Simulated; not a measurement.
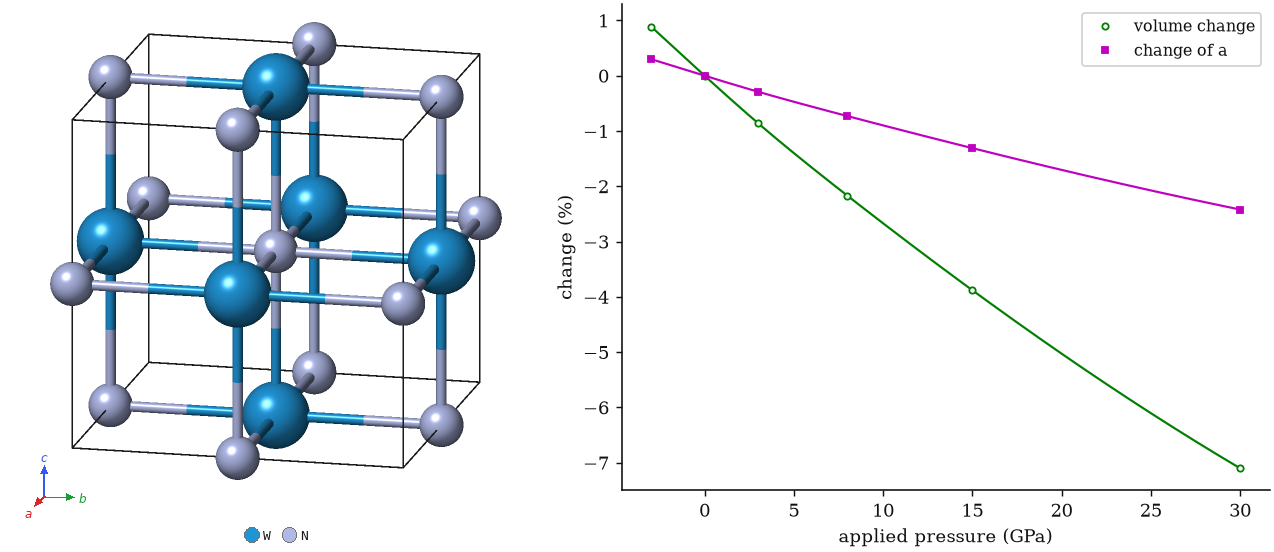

Plotted: volume change and change of a against applied pressure for W₃N₄, space group Pm-3m (No. 221). The conventional cell is drawn beside the plot.

Cell as given: a = 4.216 Å, b = 4.216 Å, c = 4.216 Å, α = 90.00°, β = 90.00°, γ = 90.00°; 7 atoms.

Calculation: volume, enthalpy and cell of a crystal along a series of hydrostatic pressures at zero temperature, keeping its symmetry; changes are against the given cell; the k mesh follows the cell and the gap; plane waves with PAW datasets, Γ-centred k mesh. Level: PBE, no spin polarisation.

- wave cutoff: 420 eV
- occupations: Gaussian
- k mesh at zero pressure: 8×8×8
- smearing width at zero pressure: 0.1 eV

The change of b equals the change of a; the change of c equals the change of a.

Q: What does the volume change do across the range?

A: It falls from 0.89 % at applied pressure −3 GPa to −7.10 % at 30 GPa.

Q: How does the change of a vary with applied pressure?

A: It falls from 0.30 % at applied pressure −3 GPa to −2.42 % at 30 GPa.

Q: Is there a gap?

A: No, the levels on the k mesh show a metal at every point.

Cost: 6 timed runs behind this (inputs of 7 atoms) needed 14 to 39 s of wall time each (median 19 s), on 2 threads of Intel Xeon Platinum 8259CL (Skylake/Cascade Lake). Of these: PBE cell relaxation, 14 s. The hosts were shared, and the program was a development build.
